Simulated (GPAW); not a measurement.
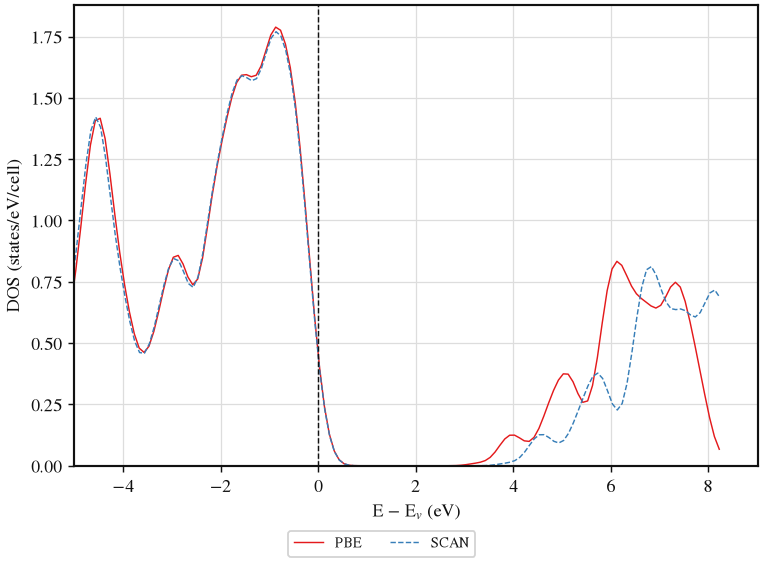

Total densities of states of zincblende AlN, space group F-43m, 2 atoms in the primitive cell (cubic a = 4.368 Å), by two methods on the same cell. The DOS curves are built from the levels of the k mesh with Gaussians 0.55 eV wide, which also blur the band edges; ripples of that width can come from the mesh. Each is counted from its own valence-band top.

> What changes from one method to the other?

PBE gives a gap of 3.34 eV and SCAN gives a gap of 3.94 eV.

Settings. PBE: SG15 ONCV 1.2, no spin polarisation, no spin-orbit coupling, 10×10×10 k mesh, 1100 eV cutoff, Fermi-Dirac smearing of 0.05 eV (GPAW 26.7.0). SCAN: GPAW PAW data sets (gpaw-data 1.2.1), no spin polarisation, no spin-orbit coupling, 10×10×10 k mesh, 800 eV cutoff, Fermi-Dirac smearing of 0.05 eV (GPAW).

Gaps are the smallest over all k points computed. The cell is at 4 GPa in PBE and −0 GPa in SCAN. LDA, GGA and most meta-GGA functionals understate gaps. The usual form of AlN is wurtzite. SCAN: the PAW data sets were made with another functional.

Wall-clock times with 2 atoms in the input: PBE band structure, 39 s on one thread of Arm Neoverse V2; SCAN band structure, 61 s on one thread of Intel Xeon Platinum 8488C (Sapphire Rapids). The times give a sense of scale, and aren't a controlled comparison. The hosts were shared, so the times are rough.
